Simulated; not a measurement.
# A series of single points on CoSi

System: CoSi (R3, 8 atoms in the cell).
Method: DFT PBE, scalar-relativistic, plane waves, PAW, no spin polarisation.

The 8 runs differ only in the geometry, by a shift of atoms along one path in a fixed cell. The shift s is measured from run 5: Co1 moves along the Cartesian direction (0.58, 0.58, 0.58), and Co2, Co3, Co4, Si5, Si6, Si7 and Si8 with it in fixed proportion. The structure derives from an entry of the Crystallography Open Database.

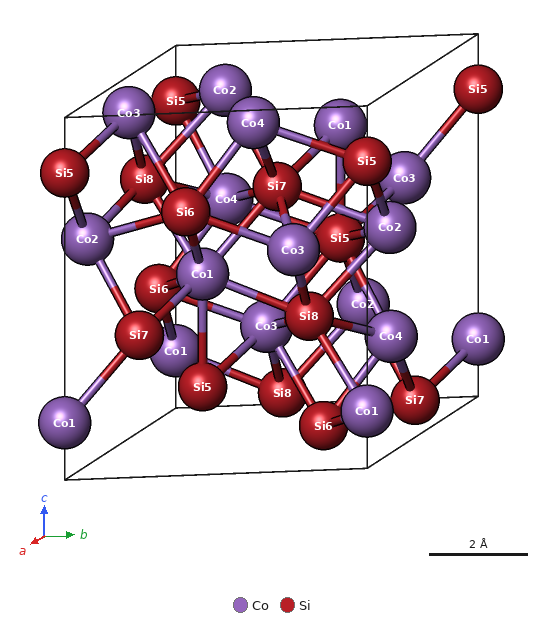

Figure 1. The structure of run 5 (ball-and-stick view of the cell 3 times as large as that of the calculation, set on its symmetry axes, seen slightly off an axis; atoms are numbered from 1 in the order of the input). An atom can appear more than once, as a periodic image.

## Input of run 5
```yaml
crystal:
  lattice:
    - [4.4308490675, 0.0, 0.0]
    - [0.0, 4.4308490675, 0.0]
    - [0.0, 0.0, 4.4308490675]
  atoms:
    - { symbol: Co, position: [0.1580491522, 0.1580491522, 0.1580491522] }
    - { symbol: Co, position: [0.3594897143, 0.8513585091, 0.6328747199] }
    - { symbol: Co, position: [0.6328747199, 0.3594897143, 0.8513585091] }
    - { symbol: Co, position: [0.8513585091, 0.6328747199, 0.3594897143] }
    - { symbol: Si, position: [0.847270681, 0.847270681, 0.847270681] }
    - { symbol: Si, position: [0.6589921781, 0.1528291302, 0.3371894688] }
    - { symbol: Si, position: [0.3371894688, 0.6589921781, 0.1528291302] }
    - { symbol: Si, position: [0.1528291302, 0.3371894688, 0.6589921781] }
basis:
  ecutwfc: 420
kpoints:
  mp_grid: { grid: [10, 10, 10] }
hamiltonian:
  xc: pbe
scf:
  occupations: { method: gaussian, width: 0.15 }
output:
  forces: true
  stress: true
  eigenvalues: true
```

Command:
```bash
dft run input.yaml --threads 2 --pin off --max-ram 5120MiB --backend cpu --events-out ev --progress --plain --runs-dir out
```

Lattice vectors (Å) and fractional positions of run 5:
```
   4.430849    0.000000    0.000000
   0.000000    4.430849    0.000000
   0.000000    0.000000    4.430849
Co  0.158049  0.158049  0.158049
Co  0.359490  0.851359  0.632875
Co  0.632875  0.359490  0.851359
Co  0.851359  0.632875  0.359490
Si  0.847271  0.847271  0.847271
Si  0.658992  0.152829  0.337189
Si  0.337189  0.658992  0.152829
Si  0.152829  0.337189  0.658992
```

Run 2 differs from it as follows:
```diff
-    - { symbol: Co, position: [0.1580491522, 0.1580491522, 0.1580491522] }
-    - { symbol: Co, position: [0.3594897143, 0.8513585091, 0.6328747199] }
-    - { symbol: Co, position: [0.6328747199, 0.3594897143, 0.8513585091] }
-    - { symbol: Co, position: [0.8513585091, 0.6328747199, 0.3594897143] }
-    - { symbol: Si, position: [0.847270681, 0.847270681, 0.847270681] }
-    - { symbol: Si, position: [0.6589921781, 0.1528291302, 0.3371894688] }
-    - { symbol: Si, position: [0.3371894688, 0.6589921781, 0.1528291302] }
-    - { symbol: Si, position: [0.1528291302, 0.3371894688, 0.6589921781] }
+    - { symbol: Co, position: [0.1254735521, 0.1254735521, 0.1254735521] }
+    - { symbol: Co, position: [0.3482181481, 0.8604149559, 0.6632352006] }
+    - { symbol: Co, position: [0.6632352006, 0.3482181481, 0.8604149559] }
+    - { symbol: Co, position: [0.8604149559, 0.6632352006, 0.3482181481] }
+    - { symbol: Si, position: [0.8369932544, 0.8369932544, 0.8369932544] }
+    - { symbol: Si, position: [0.6536124569, 0.1628570288, 0.3521150728] }
+    - { symbol: Si, position: [0.3521150728, 0.6536124569, 0.1628570288] }
+    - { symbol: Si, position: [0.1628570288, 0.3521150728, 0.6536124569] }
```

## Results, with one run withheld

| run | shift s of Co1 (Å) | free energy per atom, from the lowest run given (meV) | pressure (GPa) | force along the path (eV/Å) |
| --- | --- | --- | --- | --- |
| 1 | −0.3000 | 74.43 | 3.04 | 6.465 |
| 2 | −0.2500 | ? | ? | ? |
| 3 | −0.1500 | 0.15 | 0.17 | 1.529 |
| 4 | −0.0500 | 0.00 | 0.17 | −1.458 |
| 5 | 0.0000 | 13.48 | 0.71 | −2.845 |
| 6 | 0.0500 | 35.43 | 1.60 | −4.166 |
| 7 | 0.0750 | 49.45 | 2.17 | −4.803 |
| 8 | 0.1000 | 65.44 | 2.82 | −5.425 |

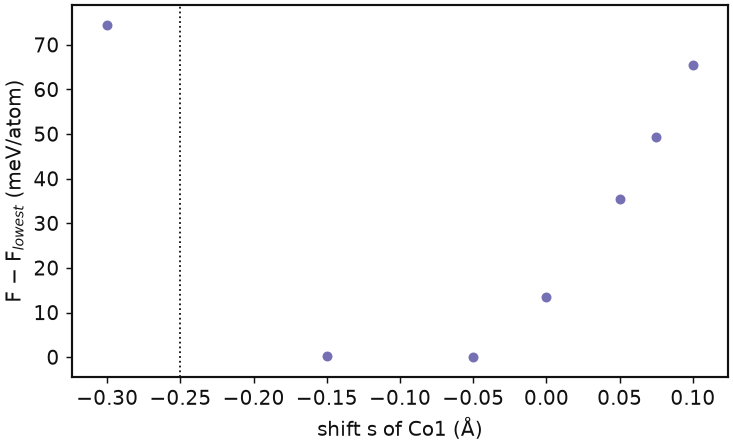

Figure 2. Free energy per atom of the runs given; the dotted line marks run 2.

Fit the runs given and predict run 2.

A cubic polynomial in the coordinate, fitted to the 7 runs given, misses them by under 0.01 meV per atom. With x = s + 0.0393, it reads F = 2.1509 + 219.87 x + 1761 x² − 559.57 x³ (meV per atom). At run 2 it gives 39.24 meV per atom, and the run itself gives 39.32. The slope of the fit gives a force −dF/ds of 4.774 eV/Å along the path (summed over the atoms that move), and the printed forces give 4.775 eV/Å. The fit has its minimum at s = −0.1000 Å.

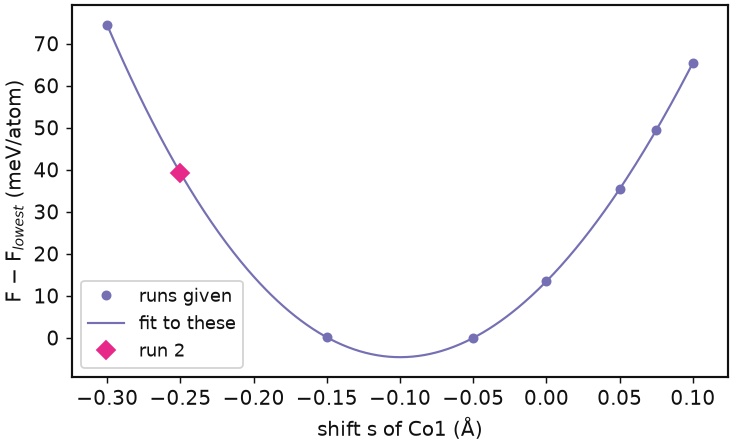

Figure 3. The fit and the withheld run.

## Output, shortened to warnings, some set-up lines, iterations and results (run 2)
```
Basis set: ecut = 420 eV, 1743 PW (Γ), exchange–correlation on 60×60×60 points (8 copies of the dense FFT grid, shifted against one another)
Symmetry: 3 space group operations
k-points: 172 of 1000 (time reversal used)
Initial density: superposition of atomic densities (neutral atoms: chi_scale 0, normalization atom), corrected by the library's trained network
[...]
SCF iter   1: F=—  HF=-23052.349815 eV  |F-HF|=—  |Δ(HF+E_count)|=         —  Δρ=7.65e-3  dr2=1.71e-2  ethr=1.77e-3  ⟨swp⟩=6.8  Hψ=34202  notcnv=0  defer=5
SCF iter   2: F=—  HF=-23052.347031 eV  |F-HF|=—  |Δ(HF+E_count)|=   2.78e-3  Δρ=3.20e-3  dr2=3.52e-3  ethr=2.03e-5  ⟨swp⟩=2.4  Hψ=14289  notcnv=0  defer=5
SCF iter   3: F=—  HF=-23052.346718 eV  |F-HF|=—  |Δ(HF+E_count)|=   3.13e-4  Δρ=9.88e-4  dr2=5.37e-4  ethr=4.20e-6  ⟨swp⟩=2.2  Hψ=11184  notcnv=0  defer=5
SCF iter   4: F=—  HF=-23052.346707 eV  |F-HF|=—  |Δ(HF+E_count)|=   1.08e-5  Δρ=3.10e-4  dr2=7.91e-5  ethr=6.39e-7  ⟨swp⟩=2.4  Hψ=12160  notcnv=0  defer=5
SCF iter   5: F=—  HF=-23052.346664 eV  |F-HF|=—  |Δ(HF+E_count)|=   4.33e-5  Δρ=5.92e-5  dr2=3.34e-6  ethr=9.42e-8  ⟨swp⟩=2.6  Hψ=14448  notcnv=0  defer=5
SCF iter   6: F=—  HF=-23052.346663 eV  |F-HF|=—  |Δ(HF+E_count)|=   9.00e-7  Δρ=3.33e-5  dr2=9.57e-7  ethr=3.98e-9  ⟨swp⟩=2.1  Hψ=12036  notcnv=0  defer=5
SCF iter   7: F=-23052.346663 eV  HF=-23052.346663 eV  |F-HF|=7.03e-8  |Δ(HF+E_count)|=   4.97e-8  Δρ=8.75e-6  dr2=9.04e-8  ethr=1.19e-10  ⟨swp⟩=7.5  Hψ=35500  notcnv=0
SCF 1 converged in 7 iterations: F = -23052.346663 eV  dr2 = 9.04e-8
SCF converged after 7 iterations
Free energy (F): -23052.346663 eV
Harris-Foulkes:  -23052.346663 eV  (|F-HF|=7.03e-8)
Internal energy: -23052.328687 eV  (E = F + TS)
E sigma→0 (E₀):  -23052.337675 eV
Entropy (-TS):   -0.017975 eV (-2.247 meV/atom)
Fermi energy:    16.734179 eV
--- Per-component energies (eV) ---
  E_band       = -945.937438
  E_kinetic    = 2011.947158
  E_local      = -14259.717152  (includes V_loc(G=0)·N_el)
  E_nonlocal   = 1921.962589
  E_hartree    = 6192.609740
  E_xc         = -869.917621
  E_vxc        = -1025.891045  (∫ρ·V_xc dr)
  E_paw        = -8119.257902  (= ΣΔE_a)
  E_vpaw       = -1979.467158  (= ΣTr[D̂ρ^β])
  E_aug_tail   = 0.000337  (compensation charges beyond the density's cutoff)
  E_ewald      = -9929.955836
  E_smearing   = -0.017975  (= −TS)
  E_closure    = -0.000000  (closes the sum)
  Σ components = -23052.346663   (vs F -23052.346663, Δ=0.00e0)
--- Forces (eV/Å), atoms counted from 1 ---
  atom   1  Co     1.23307244     1.23307244     1.23307244
  atom   2  Co     0.45386506    -0.35950808    -1.13337024
  atom   3  Co    -1.13337024     0.45386506    -0.35950808
  atom   4  Co    -0.35950808    -1.13337024     0.45386506
  atom   5  Si     0.07318515     0.07318515     0.07318515
  atom   6  Si     0.15019521    -0.18912355    -0.22824209
  atom   7  Si    -0.22824209     0.15019521    -0.18912355
  atom   8  Si    -0.18912355    -0.22824209     0.15019521
  max |Σ_I F_I| component: 7.39e-5 eV/Å
--- Stress (GPa, compression-positive) ---
        1.691499      -0.351200      -0.351197
       -0.351197       1.691499      -0.351200
       -0.351200      -0.351197       1.691499
  P = ⅓ Tr σ = 1.6915 GPa (16.915 kbar)
```

Notes: The run has no spin polarisation, so a magnetic state may lie lower.

Time and hardware: 8 timed runs behind this (PBE single point; inputs of 8 atoms) took 28 to 36 s of wall time each (median 33 s), on 2 threads of Intel Xeon at 2.7 GHz. The hosts were shared, so the times are rough. The program was a development build.
